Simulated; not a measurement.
# Run report: ZrO$_{2}$, geometry relaxation (part 2 of 2)

ZrO$_{2}$ (P2₁/c, 12 atoms in the cell); DFT r2SCAN, scalar-relativistic, plane waves, PAW, no spin polarisation; cutoff 500 eV, 6×6×6 k-mesh, Gaussian smearing of 0.02 eV. The structure derives from an entry of the Crystallography Open Database.

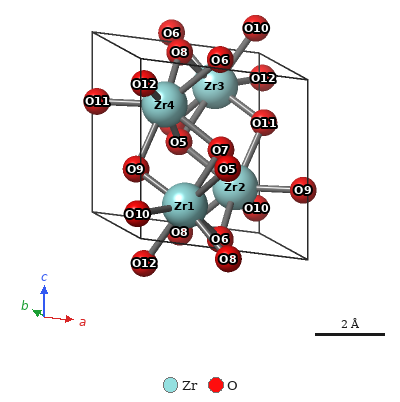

*The geometry at step 4 of the log (ball-and-stick view of the cell of the calculation, seen slightly off an axis; bonded neighbours outside the cell are drawn too; atoms are numbered from 1 in the order of the input).*

### Output, continued
```
--- Per-component energies (eV) ---
  E_band       = -452.236538
  E_kinetic    = 2754.910833
  E_local      = -5100.524171  (includes V_loc(G=0)·N_el)
  E_nonlocal   = 678.155302
  E_hartree    = 1713.317197
  E_xc         = -1221.083758
  E_vxc        = -1704.188985  (∫ρ·V_xc dr)
  E_paw        = -13158.286764  (= ΣΔE_a)
  E_vpaw       = -611.213954  (= ΣTr[D̂ρ^β])
  E_aug_tail   = 0.008195  (compensation charges beyond the density's cutoff)
  E_vtau       = 103.981850  (kinetic-family band-sum trace: ∫τ·v_τ [+ j·A + Jᵃ·Aᵃ] dr)
  E_ewald      = -7018.493788
  E_core_change = -0.914494  (= ΣΔE_core)
  E_smearing   = -0.000000  (= −TS)
  E_closure    = -0.000000  (closes the sum)
  Σ components = -21352.911449   (vs F -21352.911449, Δ=0.00e0)
--- Forces (eV/Å), atoms counted from 1 ---
  atom   1  Zr     0.00188166    -0.00038753     0.00071916
  atom   2  Zr    -0.00188166    -0.00038753    -0.00071916
  atom   3  Zr    -0.00188166     0.00038753    -0.00071916
  atom   4  Zr     0.00188166     0.00038753     0.00071916
  atom   5  O     -0.00006928     0.00025638     0.00069105
  atom   6  O      0.00006928     0.00025638    -0.00069105
  atom   7  O      0.00006928    -0.00025638    -0.00069105
  atom   8  O     -0.00006928    -0.00025638     0.00069105
  atom   9  O      0.00046095     0.00009079     0.00021079
  atom  10  O     -0.00046095     0.00009079    -0.00021079
  atom  11  O     -0.00046095    -0.00009079    -0.00021079
  atom  12  O      0.00046095    -0.00009079     0.00021079
  max |Σ_I F_I| component: 2.17e-19 eV/Å
--- Stress (GPa, compression-positive) ---
        0.000333       0.000000       0.000062
        0.000000       0.004116       0.000000
        0.000064       0.000000      -0.001774
  P = ⅓ Tr σ = 0.0009 GPa (0.009 kbar)
--- Band table (eV; the first three rows and the last of 80) ---
  k-point 0: bands = ["-38.9489", "-38.8853", "-38.8782", "-38.8770", "-16.9123", "-16.8501", "-16.8398", "-16.4923", "-16.3882", "-16.3190", "-16.2604", "-16.2286", "-16.1869", "-16.1666", "-16.1168", "-16.0384", "-8.4895", "-7.5455", "-7.3641", "-7.2685", "-6.7329", "-6.6280", "-6.4044", "-6.2880", "5.0663", "5.0686", "5.5025", "5.6374", "5.6775", "6.0246", "6.7971", "6.9420", "7.2479", "7.4232", "7.5339", "7.5772", "8.1853", "8.2471", "8.2840", "8.2999", "8.4618", "8.9053", "8.9520", "9.2613", "9.4562", "9.5542", "9.8767", "10.0727", "14.6006", "14.9660", "15.2391", "15.5305", "15.5768", "15.9923", "16.1430", "16.4059", "16.4640", "17.0001", "17.1582", "17.1806"]
  k-point 1: bands = ["-38.9446", "-38.8888", "-38.8782", "-38.8778", "-16.8861", "-16.8226", "-16.7969", "-16.5206", "-16.4336", "-16.2968", "-16.2558", "-16.2496", "-16.1902", "-16.1614", "-16.1230", "-16.0850", "-8.3773", "-7.5138", "-7.3592", "-7.2375", "-6.7647", "-6.6815", "-6.4672", "-6.3179", "5.1311", "5.1984", "5.5640", "5.7137", "5.8420", "6.1170", "6.7149", "6.9348", "7.1523", "7.3195", "7.5325", "7.6881", "7.9170", "8.1038", "8.2635", "8.4444", "8.4957", "8.7415", "8.8974", "9.3021", "9.3624", "9.5256", "9.7839", "9.9701", "14.6328", "14.9691", "15.0771", "15.4950", "15.7732", "15.9942", "16.2741", "16.3613", "16.5919", "16.8056", "17.1929", "17.4829"]
  k-point 2: bands = ["-38.9326", "-38.9001", "-38.8784", "-38.8783", "-16.8098", "-16.7515", "-16.6840", "-16.5768", "-16.5451", "-16.3273", "-16.2513", "-16.2453", "-16.2082", "-16.1785", "-16.1497", "-16.1381", "-8.0760", "-7.4327", "-7.3546", "-7.3128", "-6.7997", "-6.7092", "-6.6096", "-6.4212", "5.3135", "5.5555", "5.6680", "5.8828", "6.2734", "6.4389", "6.5071", "6.7431", "6.7920", "7.3945", "7.4539", "7.5680", "7.7504", "7.8701", "8.1286", "8.3095", "8.5935", "8.6578", "8.8124", "9.0952", "9.4558", "9.5083", "9.5627", "9.7325", "14.7050", "14.9315", "15.0305", "15.2930", "16.0061", "16.0073", "16.4510", "16.4899", "16.6436", "16.7002", "17.2610", "17.5560"]
  k-point 79: bands = ["-38.9060", "-38.9060", "-38.8886", "-38.8886", "-16.8657", "-16.8657", "-16.8114", "-16.8114", "-16.2720", "-16.2720", "-16.1910", "-16.1910", "-16.1758", "-16.1758", "-16.0999", "-16.0999", "-7.8130", "-7.8130", "-7.5722", "-7.5722", "-6.5402", "-6.5402", "-6.4224", "-6.4224", "5.7867", "5.7867", "6.0764", "6.0764", "6.2592", "6.2592", "6.6376", "6.6376", "7.3473", "7.3473", "7.4196", "7.4196", "7.8526", "7.8526", "7.9607", "7.9607", "8.5807", "8.5807", "8.8682", "8.8682", "9.0610", "9.0610", "9.3920", "9.3920", "14.6772", "14.6772", "15.2200", "15.2200", "15.5980", "15.5980", "15.9422", "15.9422", "16.7896", "16.7896", "16.8044", "16.8044"]
--- Relaxed structure (6 steps of the walk, 6 accepted, 1 SCFs on fresh bases) ---
  F+E_penalty+E_count = -21352.91144866 eV   max|allowed force component| = 1.882e-3 eV/Å   (the final SCF, on the basis selected at the relaxed cell)
  cell:  # Å, volume = 141.6672 Å³
    - [5.154301041848252, -7.624495651905719e-34, -0.011291254404993045]
    - [-8.938485660075702e-34, 5.225562344950949, -1.1556531890405722e-33]
    - [-0.8602087681446464, -1.0418538586964888e-33, 5.26165111023377]
  atoms:
    - { symbol: Zr, position: [0.2761165501421893, 0.04213260953226242, 0.20973310633858205] }
    - { symbol: Zr, position: [0.7238834498578108, 0.5421326095322624, 0.29026689366141795] }
    - { symbol: Zr, position: [0.7238834498578108, 0.9578673904677374, 0.7902668936614182] }
    - { symbol: Zr, position: [0.2761165501421893, 0.4578673904677375, 0.7097331063385819] }
    - { symbol: O, position: [0.4496807564474109, 0.7572560986575143, 0.4777904070611716] }
    - { symbol: O, position: [0.5503192435525893, 0.2572560986575144, 0.02220959293882837] }
    - { symbol: O, position: [0.5503192435525893, 0.24274390134248552, 0.5222095929388285] }
    - { symbol: O, position: [0.44968075644741096, 0.7427439013424855, 0.9777904070611717] }
    - { symbol: O, position: [0.068778075414272, 0.3327438876158613, 0.3447605659897812] }
    - { symbol: O, position: [0.931221924585728, 0.8327438876158612, 0.15523943401021878] }
    - { symbol: O, position: [0.931221924585728, 0.6672561123841386, 0.6552394340102187] }
    - { symbol: O, position: [0.06877807541427196, 0.16725611238413865, 0.8447605659897811] }
```

### Trajectory as extended XYZ (Å, eV, eV/Å), 7 frames, from step=1 to step=7
```
12
Lattice="5.1487 0.0000 0.0000 0.0000 5.2023 0.0000 -0.8478 0.0000 5.2552" Properties=species:S:1:pos:R:3:forces:R:3 step=1 energy=-21352.90072 pressure_GPa=1.42
Zr    1.2449    0.2065    1.0983   -0.0529   0.0901   0.0560
Zr    3.4799    2.8077    1.5293    0.0529   0.0901  -0.0560
Zr    3.0560    4.9958    4.1568    0.0529  -0.0901  -0.0560
Zr    0.8210    2.3946    3.7259   -0.0529  -0.0901   0.0560
O     1.9055    3.9324    2.5183    0.0061   0.1082  -0.0350
O     2.8193    1.3313    0.1093   -0.0061   0.1082   0.0350
O     2.3954    1.2699    2.7369   -0.0061  -0.1082   0.0350
O     1.4816    3.8710    5.1459    0.0061  -0.1082  -0.0350
O     0.0637    1.7246    1.8199   -0.0289  -0.0023  -0.0441
O     4.6611    4.3257    0.8077    0.0289  -0.0023   0.0441
O     4.2372    3.4777    3.4353    0.0289   0.0023   0.0441
O    -0.3601    0.8766    4.4474   -0.0289   0.0023  -0.0441
12
Lattice="5.1548 0.0000 -0.0045 0.0000 5.2270 0.0000 -0.8534 0.0000 5.2640" Properties=species:S:1:pos:R:3:forces:R:3 step=2 energy=-21352.90755 pressure_GPa=-0.37
Zr    1.2443    0.2146    1.0964    0.0194   0.0500   0.0738
Zr    3.4838    2.8281    1.5311   -0.0194   0.0500  -0.0738
Zr    3.0571    5.0125    4.1631   -0.0194  -0.0500  -0.0738
Zr    0.8177    2.3990    3.7284    0.0194  -0.0500   0.0738
O     1.9034    3.9587    2.5173    0.0651  -0.0074  -0.0061
O     2.8247    1.3452    0.1102   -0.0651  -0.0074   0.0061
O     2.3981    1.2683    2.7421   -0.0651   0.0074   0.0061
O     1.4767    3.8818    5.1493    0.0651   0.0074  -0.0061
O     0.0593    1.7345    1.8165    0.0221   0.0093   0.0053
O     4.6688    4.3480    0.8110   -0.0221   0.0093  -0.0053
O     4.2421    3.4925    3.4429   -0.0221  -0.0093  -0.0053
O    -0.3674    0.8790    4.4485    0.0221  -0.0093   0.0053
12
Lattice="5.1561 0.0000 -0.0112 0.0000 5.2222 0.0000 -0.8604 0.0000 5.2678" Properties=species:S:1:pos:R:3:forces:R:3 step=3 energy=-21352.90942 pressure_GPa=-0.26
Zr    1.2433    0.2157    1.0983    0.0090   0.0389   0.0363
Zr    3.4826    2.8268    1.5244   -0.0090   0.0389  -0.0363
Zr    3.0524    5.0064    4.1583   -0.0090  -0.0389  -0.0363
Zr    0.8131    2.3954    3.7322    0.0090  -0.0389   0.0363
O     1.9033    3.9525    2.5150    0.0332   0.0290  -0.0122
O     2.8226    1.3414    0.1077   -0.0332   0.0290   0.0122
O     2.3924    1.2697    2.7416   -0.0332  -0.0290   0.0122
O     1.4731    3.8807    5.1489    0.0332  -0.0290  -0.0122
O     0.0577    1.7351    1.8178    0.0055  -0.0057  -0.0038
O     4.6682    4.3462    0.8049   -0.0055  -0.0057   0.0038
O     4.2380    3.4871    3.4388   -0.0055   0.0057   0.0038
O    -0.3725    0.8760    4.4517    0.0055   0.0057  -0.0038
12
Lattice="5.1557 0.0000 -0.0133 0.0000 5.2228 0.0000 -0.8624 0.0000 5.2630" Properties=species:S:1:pos:R:3:forces:R:3 step=4 energy=-21352.91051 pressure_GPa=0.00
Zr    1.2429    0.2182    1.0988    0.0002   0.0208   0.0121
Zr    3.4816    2.8296    1.5194   -0.0002   0.0208  -0.0121
Zr    3.0504    5.0047    4.1509   -0.0002  -0.0208  -0.0121
Zr    0.8117    2.3933    3.7303    0.0002  -0.0208   0.0121
O     1.9046    3.9539    2.5105    0.0126   0.0127  -0.0060
O     2.8199    1.3425    0.1077   -0.0126   0.0127   0.0060
O     2.3887    1.2689    2.7392   -0.0126  -0.0127   0.0060
O     1.4734    3.8803    5.1420    0.0126  -0.0127  -0.0060
O     0.0568    1.7370    1.8151    0.0065  -0.0104  -0.0092
O     4.6677    4.3484    0.8032   -0.0065  -0.0104   0.0092
O     4.2365    3.4859    3.4346   -0.0065   0.0104   0.0092
O    -0.3745    0.8744    4.4465    0.0065   0.0104  -0.0092
12
Lattice="5.1552 0.0000 -0.0130 0.0000 5.2251 0.0000 -0.8621 0.0000 5.2611" Properties=species:S:1:pos:R:3:forces:R:3 step=5 energy=-21352.91074 pressure_GPa=0.02
Zr    1.2428    0.2199    1.0994   -0.0017   0.0044   0.0021
Zr    3.4813    2.8325    1.5181    0.0017   0.0044  -0.0021
Zr    3.0503    5.0052    4.1487    0.0017  -0.0044  -0.0021
Zr    0.8118    2.3926    3.7300   -0.0017  -0.0044   0.0021
O     1.9061    3.9567    2.5089    0.0004  -0.0005  -0.0033
O     2.8180    1.3441    0.1086   -0.0004  -0.0005   0.0033
O     2.3870    1.2684    2.7392   -0.0004   0.0005   0.0033
O     1.4751    3.8810    5.1395    0.0004   0.0005  -0.0033
O     0.0570    1.7384    1.8133    0.0023  -0.0039  -0.0048
O     4.6672    4.3510    0.8043   -0.0023  -0.0039   0.0048
O     4.2361    3.4866    3.4348   -0.0023   0.0039   0.0048
O    -0.3741    0.8741    4.4439    0.0023   0.0039  -0.0048
12
Lattice="5.1543 0.0000 -0.0113 0.0000 5.2256 0.0000 -0.8602 0.0000 5.2617" Properties=species:S:1:pos:R:3:forces:R:3 step=6 energy=-21352.91076 pressure_GPa=0.00
Zr    1.2428    0.2202    1.1004    0.0019  -0.0004   0.0007
Zr    3.4814    2.8329    1.5191   -0.0019  -0.0004  -0.0007
Zr    3.0513    5.0054    4.1499   -0.0019   0.0004  -0.0007
Zr    0.8127    2.3926    3.7313    0.0019   0.0004   0.0007
O     1.9068    3.9571    2.5089   -0.0001   0.0003   0.0007
O     2.8174    1.3443    0.1106    0.0001   0.0003  -0.0007
O     2.3873    1.2685    2.7415    0.0001  -0.0003  -0.0007
O     1.4767    3.8813    5.1397   -0.0001  -0.0003   0.0007
O     0.0579    1.7388    1.8132    0.0005   0.0001   0.0002
O     4.6663    4.3516    0.8063   -0.0005   0.0001  -0.0002
O     4.2362    3.4868    3.4371   -0.0005  -0.0001  -0.0002
O    -0.3722    0.8740    4.4441    0.0005  -0.0001   0.0002
12
Lattice="5.1543 0.0000 -0.0113 0.0000 5.2256 0.0000 -0.8602 0.0000 5.2617" Properties=species:S:1:pos:R:3:forces:R:3 step=7 energy=-21352.91145 pressure_GPa=0.00
Zr    1.2428    0.2202    1.1004    0.0019  -0.0004   0.0007
Zr    3.4814    2.8329    1.5191   -0.0019  -0.0004  -0.0007
Zr    3.0513    5.0054    4.1499   -0.0019   0.0004  -0.0007
Zr    0.8127    2.3926    3.7313    0.0019   0.0004   0.0007
O     1.9068    3.9571    2.5089   -0.0001   0.0003   0.0007
O     2.8174    1.3443    0.1106    0.0001   0.0003  -0.0007
O     2.3873    1.2685    2.7415    0.0001  -0.0003  -0.0007
O     1.4767    3.8813    5.1397   -0.0001  -0.0003   0.0007
O     0.0579    1.7388    1.8132    0.0005   0.0001   0.0002
O     4.6663    4.3516    0.8063   -0.0005   0.0001  -0.0002
O     4.2362    3.4868    3.4371   -0.0005  -0.0001  -0.0002
O    -0.3722    0.8740    4.4441    0.0005  -0.0001   0.0002
```

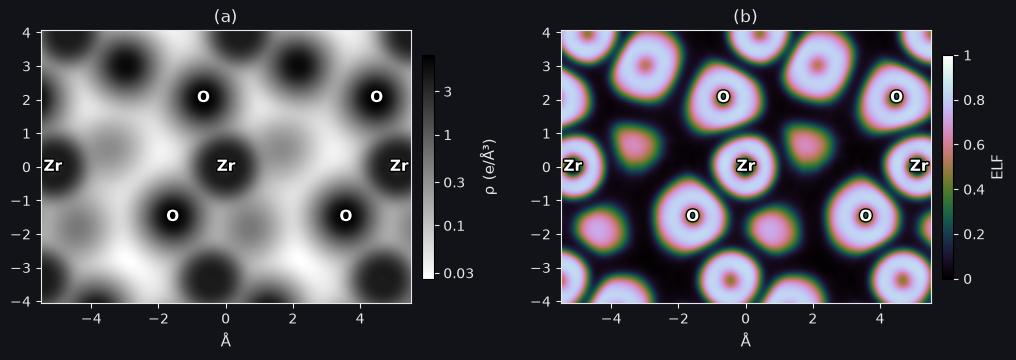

*(a) valence pseudo-density; (b) electron localisation function on the (011) plane of the conventional cell.*

The section cuts through Zr and O sites. Zr–O (2.15 Å): ρ is about 0.58 e/Å³ halfway; the ELF peaks at about 0.85 in the valence shell of O, 0.6 Å from its nucleus, and drops to about 0.20 between the two atoms. Away from the nuclei the density in this plane falls to 0.03 e/Å³ at its lowest. The strong features right at Zr lie inside the PAW spheres (semicore, d or f shells) and say nothing about bonding. The plotted fields are those of the smooth pseudo-waves, so they aren't physical inside the PAW spheres.

This output came from the following input.

### Input
```yaml
crystal:
  lattice:
    - [5.1487, 0.0, 0.0]
    - [0.0, 5.2023, 0.0]
    - [-0.8477618041, 0.0, 5.2551587544]
  atoms:
    - { symbol: Zr, position: [0.2762, 0.0397, 0.209] }
    - { symbol: Zr, position: [0.7238, 0.5397, 0.291] }
    - { symbol: Zr, position: [0.7238, 0.9603, 0.791] }
    - { symbol: Zr, position: [0.2762, 0.4603, 0.709] }
    - { symbol: O, position: [0.449, 0.7559, 0.4792] }
    - { symbol: O, position: [0.551, 0.2559, 0.0208] }
    - { symbol: O, position: [0.551, 0.2441, 0.5208] }
    - { symbol: O, position: [0.449, 0.7441, 0.9792] }
    - { symbol: O, position: [0.0694, 0.3315, 0.3463] }
    - { symbol: O, position: [0.9306, 0.8315, 0.1537] }
    - { symbol: O, position: [0.9306, 0.6685, 0.6537] }
    - { symbol: O, position: [0.0694, 0.1685, 0.8463] }
basis:
  ecutwfc: 500
kpoints:
  mp_grid: { grid: [6, 6, 6] }
hamiltonian:
  xc: r2scan
scf:
  occupations: { method: gaussian, width: 0.02 }
output:
  forces: true
  stress: true
  eigenvalues: true
  write_density: true
  write_potential: true
  elf: true
  volumetric_format: npy
relax:
  adjacent_minimum: "off"
  f_tol: 0.005
  max_steps: 80
  cell: { stress_tol: 0.05 }
```

Launched with:
```bash
dft run input.yaml --threads 8 --pin off --max-ram 22528MiB --backend cpu --events-out ev --progress --plain --runs-dir out
```

### Key numbers

- outcome: converged
- space group (tolerance 0.01 Å): P2₁/c (14)
- electrons treated: 96
- free energy: −21352.9114 eV
- Fermi energy: 12.151 eV
- gap on the k-point mesh: 4.16 eV
- pressure: 0.00 GPa
- final volume: 141.67 Å³
- largest force (length of the vector) at the end: 0.002 eV/Å
- final cell: a = 5.154 Å, b = 5.226 Å, c = 5.332 Å, α = 90.00°, β = 99.41°, γ = 90.00°
- hardware: 8 threads of Intel Xeon (Granite Rapids), 64 GiB of memory available, shared host
- wall time: 73 s (CPU time 7.8 min)
- peak memory: 1.5 GiB
